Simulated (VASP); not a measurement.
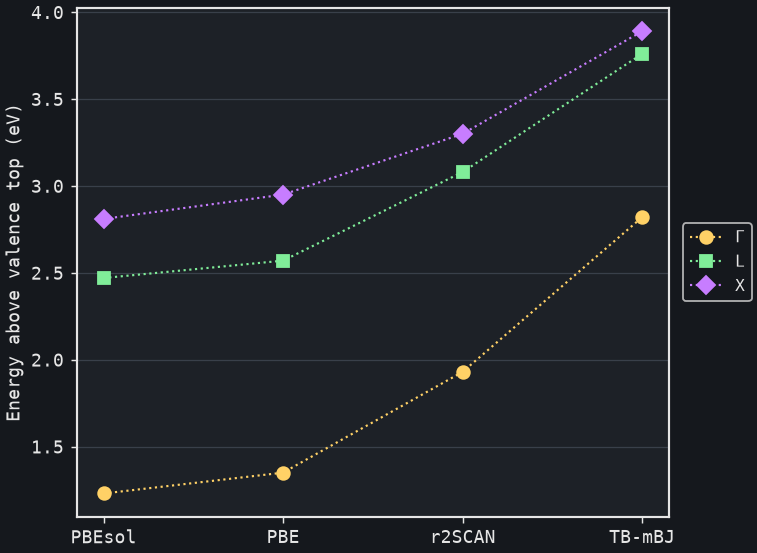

Lowest conduction level at each named k point, counted from the valence-band top at Γ, by several methods on one cell of zincblende ZnSe, space group F-43m, 2 atoms in the primitive cell; cubic a = 5.641 Å. All runs are without spin-orbit coupling and carry no moments.

| method | program | Γ (eV) | L (eV) | X (eV) |
| --- | --- | --- | --- | --- |
| PBEsol | VASP | 1.23 | 2.47 | 2.81 |
| PBE | VASP | 1.35 | 2.57 | 2.95 |
| r2SCAN | VASP | 1.93 | 3.08 | 3.30 |
| TB-mBJ | VASP | 2.82 | 3.76 | 3.89 |

**What does G0W0@PBE give? It was run as: PBE, VASP PAW PBE potentials, release 64 (Zn_GW, Se_GW), 4×4×4 k mesh, 500 eV cutoff, Gaussian smearing of 0.01 eV (VASP 6.6.1), G0W0 with GW iterations 1, cutoff of the response function 150 eV, frequency points 48 and empty bands 170.**

It starts from PBE, whose row gives 1.35 eV at Γ. G0W0@PBE gives 2.47 eV at Γ, 3.64 eV at L and 3.67 eV at X, which is +1.12 eV from PBE at Γ.

**Does G0W0@PBE shift these levels rigidly from PBE?**

The shifts are +1.12 eV at Γ, +1.07 eV at L and +0.72 eV at X, and at points that aren't plotted +0.78 eV (W): over the named points that both runs hold, a spread of 0.40 eV on a mean of 0.92 eV, so one shift doesn't describe them.

**How do the methods rank at Γ?**

From low to high: PBEsol 1.23, PBE 1.35, r2SCAN 1.93, G0W0@PBE 2.47, TB-mBJ 2.82 eV.

Settings. PBEsol: VASP PAW PBE potentials, release 64 (Zn, Se), 8×8×8 k mesh, 600 eV cutoff, Gaussian smearing of 0.03 eV (VASP 6.6.1). PBE: VASP PAW PBE potentials, release 64 (Zn, Se), 8×8×8 k mesh, 520 eV cutoff, Gaussian smearing of 0.03 eV (VASP 6.6.1). r2SCAN: VASP PAW PBE potentials, release 64 (Zn, Se), 8×8×8 k mesh, 520 eV cutoff, Gaussian smearing of 0.03 eV (VASP 6.6.1). TB-mBJ: VASP PAW PBE potentials, release 64 (Zn, Se), 8×8×8 k mesh, 520 eV cutoff, Gaussian smearing of 0.03 eV (VASP).

These are five of the 9 methods that were run on this cell. Spin-orbit coupling is left out, which matters for Se. PBE, r2SCAN, G0W0@PBE and TB-mBJ: the cell was derived from a database entry in an earlier step, so it needn't be the measured one. PBEsol, r2SCAN and TB-mBJ: the PAW data sets were made with another functional. LDA, GGA and most meta-GGA functionals understate gaps. G0W0@PBE: the k mesh is coarse, so the values aren't converged. G0W0@PBE: bands, screening cutoff and mesh are small and nothing is extrapolated, so the quasiparticle values aren't converged. TB-mBJ: this is a model potential built to give gaps, with no total energy. The GW values are at finite bands, cutoffs and mesh, short of the basis limit.

Cost: 5 timed runs behind this (inputs of 2 atoms) took 3.2 s to 2.7 min of wall time each (median 48 s), on 1 to 8 MPI ranks of various AMD EPYC and Intel Xeon processors. Among them: PBE band structure, 3.2 s on 8 MPI ranks; PBEsol cell relaxation, 15 s on 4 MPI ranks; TB-mBJ band structure, 95 s on one MPI rank; r2SCAN band structure, 2.7 min on one MPI rank. Launch command of the longest: `mpirun -np 1 vasp_std > vasp.out`. Each time covers all that its run computed. The hosts were shared with other jobs.
